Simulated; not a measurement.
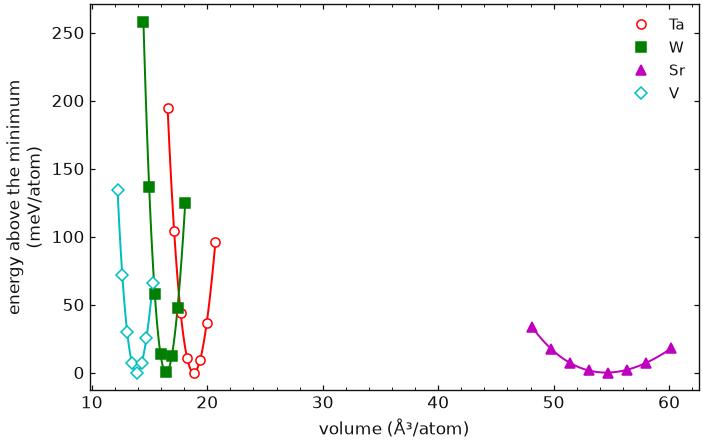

The figure shows the energy above the minimum against volume, with one curve for each element, for Sr, Ta, V and W (all in space group Fm-3m (No. 225)).

Method: third-order Birch-Murnaghan fit to density functional energies at scaled volumes of the given relaxed cell, shape and atoms relaxed at each volume (as far as symmetry leaves them free); energies count from the fitted minimum; plane waves with PAW datasets, Γ-centred k mesh. Level: PBE, no spin polarisation.

- wave cutoff: 420 eV
- occupations: Gaussian
- smearing width: 0.1 eV

Settings that differ: Ta: k mesh 18×18×18; W: k mesh 18×18×18; Sr: k mesh 12×12×12; V: k mesh 18×18×18.

Question: Order the curves by fitted equilibrium volume, smallest first.

Answer: V 13.89, W 16.44, Ta 18.83, Sr 54.54 Å³/atom.

Question: Order the curves by fitted bulk modulus, smallest first.

Answer: Sr 12, V 176, Ta 190, W 283 GPa.

Wall time of the runs, where recorded: PBE single point (28 runs), 1.4 to 3.5 s each; PBE cell relaxation (4 runs), 8.7 to 11 s each. They ran on one thread of Arm Neoverse V1 or Arm Neoverse V2. The times give a sense of scale, and aren't a controlled comparison. The hosts were shared, and the program was a development build.
